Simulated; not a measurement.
## Run report: AlGa3N4, geometry relaxation (part 2 of 2)

AlGa3N4 (8 atoms in the cell); DFT LDA, scalar-relativistic, plane waves, PAW, no spin polarisation; cutoff 420 eV, 6×6×6 k-mesh, Gaussian smearing of 0.02 eV. The structure derives from a Materials Project entry.

Geometry of the input (Å; fractional positions):
```
4.4717  0.0000  0.0000
0.0000  4.4717  0.0000
0.0000  0.0000  4.4717
Al 0.0000  0.0000  0.0000
Ga 0.5000  0.5000  0.0000
Ga 0.5000  0.0000  0.5000
Ga 0.0000  0.5000  0.5000
N  0.7557  0.7557  0.2443
N  0.7557  0.2443  0.7557
N  0.2443  0.7557  0.7557
N  0.2443  0.2443  0.2443
```

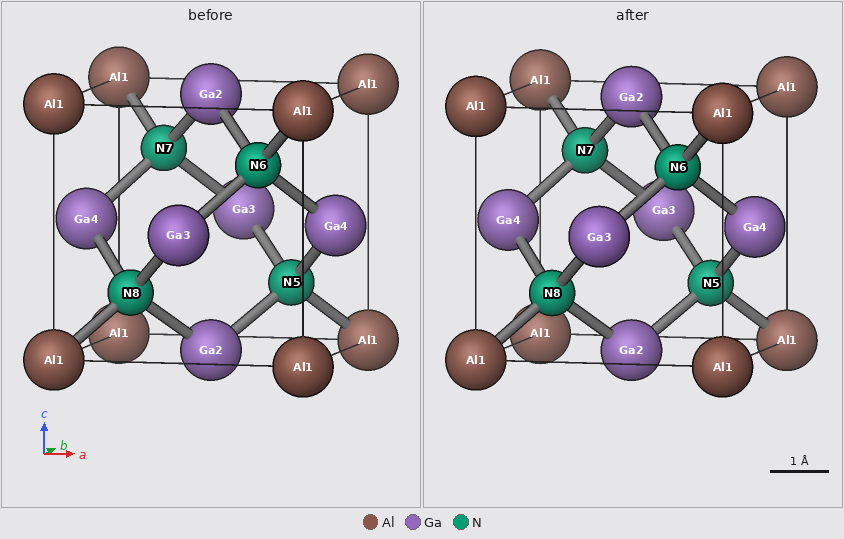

Figure 1. Before (left) and after (right) the relaxation, at one scale (ball-and-stick view of the cell of the calculation, seen slightly off an axis). The energy falls by 6.5 meV per atom in 4 geometry steps. The largest force component goes from 0.1 to 0.0014 eV/Å. Pressure: −5.79 GPa at the start and −0.01 GPa at the end. The largest moves relative to the cell, 0.007 Å, are those of N5, N6, N7 and N8. Al and Ga stay in place. The volume changes by −3.0 %, with a = b = c 4.472 → 4.427 Å (−1.0 %). Among the contacts that change: Ga2–N5 1.951 → 1.930 Å, Al1–N5 1.892 → 1.880 Å. The space group stays P-43m (No. 215). The energy change given includes the shifts at the re-selections in mid-walk, which come without any move. A last SCF at the same geometry on a re-selected plane-wave basis shifts the energy by +0.0 meV per atom. (Atoms are counted from 1 in the order of the input.)

```
basis re-selected at this cell: Δ(F+E_penalty+E_count) = +3.822e-4 eV, ΔP = -0.002 GPa vs the last step (what re-selecting the basis moved, of the pressure what is left beyond the Pulay correction that the steps carried, after the strain that the cell walked since its last selection, with what the two solves' SCF thresholds leave and, on support functions, any second-order correction that the steps lacked; it is no measure of the basis error at this ecutwfc). This SCF's stress stands 1.20e-2 GPa from its target on what of the cell is left free (relax.cell.stress_tol is 5.00e-2 GPa) and its largest allowed force component is 1.38e-3 eV/Å (relax.f_tol is 5.00e-3 eV/Å): within both
SCF converged after 4 iterations
Free energy (F): -13136.054788 eV
Harris-Foulkes:  -13136.054788 eV  (|F-HF|=1.46e-11)
Internal energy: -13136.054788 eV  (E = F + TS)
E sigma→0 (E₀):  -13136.054788 eV
Fermi energy:    10.355013 eV
--- Per-component energies (eV) ---
  E_band       = -13.574673
  E_kinetic    = 903.426356
  E_local      = -6460.395777  (includes V_loc(G=0)·N_el)
  E_nonlocal   = 1490.723665
  E_hartree    = 2955.809061
  E_xc         = -485.450118
  E_vxc        = -511.907437  (∫ρ·V_xc dr)
  E_paw        = -6667.109284  (= ΣΔE_a)
  E_vpaw       = -1347.039908  (= ΣTr[D̂ρ^β])
  E_aug_tail   = 0.000150  (compensation charges beyond the density's cutoff)
  E_ewald      = -4878.620173
  E_core_change = 5.561332  (= ΣΔE_core)
  E_smearing   = -0.000000  (= −TS)
  E_closure    = 0.000000  (closes the sum)
  Σ components = -13136.054788   (vs F -13136.054788, Δ=0.00e0)
--- Forces (eV/Å), atoms counted from 1 ---
  atom   1  Al     0.00000000     0.00000000     0.00000000
  atom   2  Ga     0.00000000    -0.00000000    -0.00000000
  atom   3  Ga     0.00000000    -0.00000000     0.00000000
  atom   4  Ga     0.00000000     0.00000000     0.00000000
  atom   5  N      0.00138265     0.00138265    -0.00138265
  atom   6  N      0.00138265    -0.00138265     0.00138265
  atom   7  N     -0.00138265     0.00138265     0.00138265
  atom   8  N     -0.00138265    -0.00138265    -0.00138265
  max |Σ_I F_I| component: 2.80e-17 eV/Å
--- Stress (GPa, compression-positive) ---
       -0.012011       0.000000       0.000000
        0.000000      -0.012011      -0.000000
        0.000000      -0.000000      -0.012011
  P = ⅓ Tr σ = -0.0120 GPa (-0.120 kbar)
--- Band table (eV; the first three rows and the last of 20) ---
  k-point 0: bands = ["-6.7036", "-5.4364", "-5.4364", "-5.4364", "-4.2449", "-4.2188", "-4.2188", "-4.2188", "-4.1383", "-4.1383", "-3.9872", "-3.9872", "-3.9872", "-3.9452", "-3.9452", "-3.8834", "-2.3149", "-2.3149", "-2.3149", "2.8437", "2.8437", "3.7047", "6.5088", "6.5088", "6.5088", "6.5277", "6.5277", "6.5277", "9.0769", "9.0769", "9.0769", "11.6330", "12.4630", "12.4630", "12.4630", "15.6015", "15.6015", "17.5525", "19.9450"]
  k-point 1: bands = ["-6.5865", "-5.4676", "-5.4373", "-5.4373", "-4.2382", "-4.2156", "-4.2156", "-4.1942", "-4.1321", "-4.1236", "-4.0202", "-4.0202", "-3.9861", "-3.9581", "-3.9450", "-3.8935", "-2.6451", "-2.2512", "-2.2512", "2.9616", "3.1646", "3.9123", "6.1916", "6.2300", "6.2300", "6.3013", "6.6655", "6.6655", "8.3822", "8.8828", "8.8828", "12.3329", "12.7928", "13.0589", "13.0589", "15.8309", "16.1100", "17.8365", "19.4053"]
  k-point 2: bands = ["-6.2738", "-5.5904", "-5.4392", "-5.4392", "-4.2055", "-4.1999", "-4.1999", "-4.1490", "-4.0955", "-4.0911", "-4.0911", "-4.0903", "-3.9808", "-3.9784", "-3.9461", "-3.9193", "-3.2973", "-2.1253", "-2.1253", "3.2676", "3.6467", "4.6466", "5.5278", "5.7421", "5.7421", "5.8231", "7.0700", "7.0700", "7.1829", "8.3675", "8.3675", "13.4237", "13.6446", "14.4023", "14.4023", "16.3248", "17.2298", "17.8712", "18.9998"]
  k-point 19: bands = ["-5.7697", "-5.5702", "-5.5702", "-5.5702", "-4.2295", "-4.2295", "-4.2295", "-4.1503", "-4.1503", "-4.0244", "-4.0244", "-4.0244", "-3.9179", "-3.9179", "-3.9179", "-2.9146", "-2.9146", "-2.9146", "-2.4199", "1.9546", "1.9546", "1.9546", "2.6013", "8.0554", "8.0554", "8.0554", "8.2902", "8.2902", "8.3685", "8.3685", "8.3685", "14.1805", "14.1805", "14.1805", "15.4579", "18.1139", "18.1139", "18.1139", "18.5274"]
--- Relaxed structure (5 steps of the walk, 5 accepted, 2 SCFs on fresh bases) ---
  F+E_penalty+E_count = -13136.05478811 eV   max|allowed force component| = 1.383e-3 eV/Å   (the final SCF, on the basis selected at the relaxed cell)
  cell:  # Å, volume = 86.7628 Å³
    - [4.427017673169894, -6.821001886371461e-34, 5.697542752145572e-34]
    - [-7.141990210435999e-34, 4.427017673169894, -5.200010849845537e-33]
    - [5.697542752145572e-34, -4.590133034122912e-33, 4.427017673169894]
  atoms:
    - { symbol: Al, position: [-4.09150246221548e-20, 7.671567116654025e-21, -3.646362148039252e-20] }
    - { symbol: Ga, position: [0.5, 0.5, -3.646362148039249e-20] }
    - { symbol: Ga, position: [0.5, 7.671567116654027e-21, 0.5] }
    - { symbol: Ga, position: [-4.09150246221548e-20, 0.5, 0.5] }
    - { symbol: N, position: [0.7548139551405754, 0.7548139551405754, 0.24518604485942458] }
    - { symbol: N, position: [0.7548139551405754, 0.24518604485942458, 0.7548139551405754] }
    - { symbol: N, position: [0.24518604485942458, 0.7548139551405754, 0.7548139551405754] }
    - { symbol: N, position: [0.24518604485942458, 0.24518604485942458, 0.24518604485942458] }
```

**Trajectory as extended XYZ (Å, eV, eV/Å), 7 frames, from step=1 to step=7**
```
8
Lattice="4.4717 0.0000 0.0000 0.0000 4.4717 0.0000 0.0000 0.0000 4.4717" Properties=species:S:1:pos:R:3:forces:R:3 step=1 energy=-13136.00336 pressure_GPa=-5.79
Al    0.0000    0.0000    0.0000    0.0000   0.0000   0.0000
Ga    2.2358    2.2358    0.0000    0.0000   0.0000   0.0000
Ga    2.2358    0.0000    2.2358    0.0000   0.0000   0.0000
Ga    0.0000    2.2358    2.2358    0.0000   0.0000   0.0000
N     3.3793    3.3793    1.0924   -0.1004  -0.1004   0.1004
N     3.3793    1.0924    3.3793   -0.1004   0.1004  -0.1004
N     1.0924    3.3793    3.3793    0.1004  -0.1004  -0.1004
N     1.0924    1.0924    1.0924    0.1004   0.1004   0.1004
8
Lattice="4.4453 0.0000 0.0000 0.0000 4.4453 0.0000 0.0000 0.0000 4.4453" Properties=species:S:1:pos:R:3:forces:R:3 step=2 energy=-13136.05225 pressure_GPa=-2.38
Al    0.0000    0.0000    0.0000    0.0000   0.0000   0.0000
Ga    2.2226    2.2226    0.0000    0.0000   0.0000   0.0000
Ga    2.2226    0.0000    2.2226    0.0000   0.0000   0.0000
Ga    0.0000    2.2226    2.2226    0.0000   0.0000   0.0000
N     3.3567    3.3567    1.0885   -0.0356  -0.0356   0.0356
N     3.3567    1.0885    3.3567   -0.0356   0.0356  -0.0356
N     1.0885    3.3567    3.3567    0.0356  -0.0356  -0.0356
N     1.0885    1.0885    1.0885    0.0356   0.0356   0.0356
8
Lattice="4.4273 0.0000 0.0000 0.0000 4.4273 0.0000 0.0000 0.0000 4.4273" Properties=species:S:1:pos:R:3:forces:R:3 step=3 energy=-13136.06448 pressure_GPa=0.11
Al    0.0000    0.0000    0.0000    0.0000   0.0000   0.0000
Ga    2.2136    2.2136    0.0000    0.0000   0.0000   0.0000
Ga    2.2136    0.0000    2.2136    0.0000   0.0000   0.0000
Ga    0.0000    2.2136    2.2136    0.0000   0.0000   0.0000
N     3.3416    3.3416    1.0856    0.0048   0.0048  -0.0048
N     3.3416    1.0856    3.3416    0.0048  -0.0048   0.0048
N     1.0856    3.3416    3.3416   -0.0048   0.0048   0.0048
N     1.0856    1.0856    1.0856   -0.0048  -0.0048  -0.0048
8
Lattice="4.4280 0.0000 0.0000 0.0000 4.4280 0.0000 0.0000 0.0000 4.4280" Properties=species:S:1:pos:R:3:forces:R:3 step=4 energy=-13136.06431 pressure_GPa=-0.00
Al    0.0000    0.0000    0.0000    0.0000   0.0000   0.0000
Ga    2.2140    2.2140    0.0000    0.0000   0.0000   0.0000
Ga    2.2140    0.0000    2.2140    0.0000   0.0000   0.0000
Ga    0.0000    2.2140    2.2140    0.0000   0.0000   0.0000
N     3.3424    3.3424    1.0857    0.0007   0.0007  -0.0007
N     3.3424    1.0857    3.3424    0.0007  -0.0007   0.0007
N     1.0857    3.3424    3.3424   -0.0007   0.0007   0.0007
N     1.0857    1.0857    1.0857   -0.0007  -0.0007  -0.0007
8
Lattice="4.4280 0.0000 0.0000 0.0000 4.4280 0.0000 0.0000 0.0000 4.4280" Properties=species:S:1:pos:R:3:forces:R:3 step=5 energy=-13136.05489 pressure_GPa=-0.15
Al    0.0000    0.0000    0.0000    0.0000   0.0000   0.0000
Ga    2.2140    2.2140    0.0000    0.0000   0.0000   0.0000
Ga    2.2140    0.0000    2.2140    0.0000   0.0000   0.0000
Ga    0.0000    2.2140    2.2140    0.0000   0.0000   0.0000
N     3.3424    3.3424    1.0857    0.0010   0.0010  -0.0010
N     3.3424    1.0857    3.3424    0.0010  -0.0010   0.0010
N     1.0857    3.3424    3.3424   -0.0010   0.0010   0.0010
N     1.0857    1.0857    1.0857   -0.0010  -0.0010  -0.0010
8
Lattice="4.4270 0.0000 0.0000 0.0000 4.4270 0.0000 0.0000 0.0000 4.4270" Properties=species:S:1:pos:R:3:forces:R:3 step=6 energy=-13136.05517 pressure_GPa=-0.01
Al    0.0000    0.0000    0.0000    0.0000   0.0000   0.0000
Ga    2.2135    2.2135    0.0000    0.0000   0.0000   0.0000
Ga    2.2135    0.0000    2.2135    0.0000   0.0000   0.0000
Ga    0.0000    2.2135    2.2135    0.0000   0.0000   0.0000
N     3.3416    3.3416    1.0854    0.0014   0.0014  -0.0014
N     3.3416    1.0854    3.3416    0.0014  -0.0014   0.0014
N     1.0854    3.3416    3.3416   -0.0014   0.0014   0.0014
N     1.0854    1.0854    1.0854   -0.0014  -0.0014  -0.0014
8
Lattice="4.4270 0.0000 0.0000 0.0000 4.4270 0.0000 0.0000 0.0000 4.4270" Properties=species:S:1:pos:R:3:forces:R:3 step=7 energy=-13136.05479 pressure_GPa=-0.01
Al    0.0000    0.0000    0.0000    0.0000   0.0000   0.0000
Ga    2.2135    2.2135    0.0000    0.0000   0.0000   0.0000
Ga    2.2135    0.0000    2.2135    0.0000   0.0000   0.0000
Ga    0.0000    2.2135    2.2135    0.0000   0.0000   0.0000
N     3.3416    3.3416    1.0854    0.0014   0.0014  -0.0014
N     3.3416    1.0854    3.3416    0.0014  -0.0014   0.0014
N     1.0854    3.3416    3.3416   -0.0014   0.0014   0.0014
N     1.0854    1.0854    1.0854   -0.0014  -0.0014  -0.0014
```

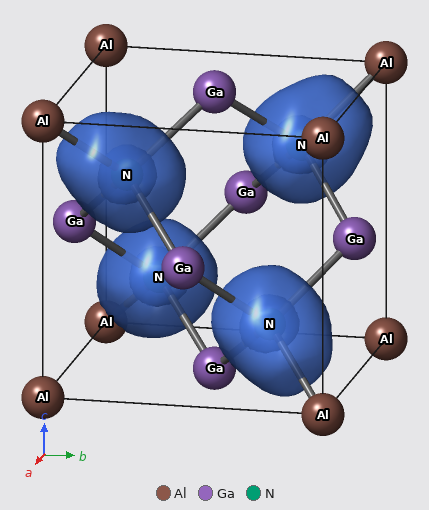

Figure 2. Isosurface of the electron localisation function at 0.7 (blue), seen slightly off an axis. Core shells and regions of very low density are left out. Sticks mark near contacts. The outline is the cell set on symmetry axes. Along the contacts the grid gives the following. Al–N (1.88 Å): the ELF peaks at about 0.90 between the atoms, which marks a shared but strongly polarised pair. Ga–N (1.93 Å): the ELF is about 0.50 at the midpoint. The fields are those of the smooth PAW valence density.

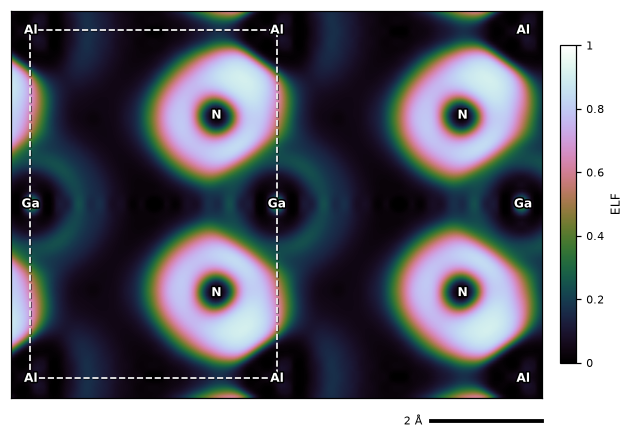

Figure 3. ELF on the (101) plane of the conventional cell. Al–N (1.88 Å): the ELF peaks at about 0.90 between the atoms (a shared but strongly polarised pair). Ga–N (1.93 Å): the ELF is about 0.50 at the midpoint. The strong features right at Ga lie inside the PAW spheres (semicore, d or f shells) and say nothing about bonding.

Timing: a run of the LDA cell relaxation behind this (8 atoms in its input) needed 23 s on 2 threads of Intel Xeon Platinum 8375C (Ice Lake), with a peak memory of 0.43 GiB. Command: `dft run input.yaml --threads 2 --pin off --max-ram 6144MiB --backend cpu --events-out ev --progress --plain --runs-dir out`. The host was shared with other jobs. The program was a development build.
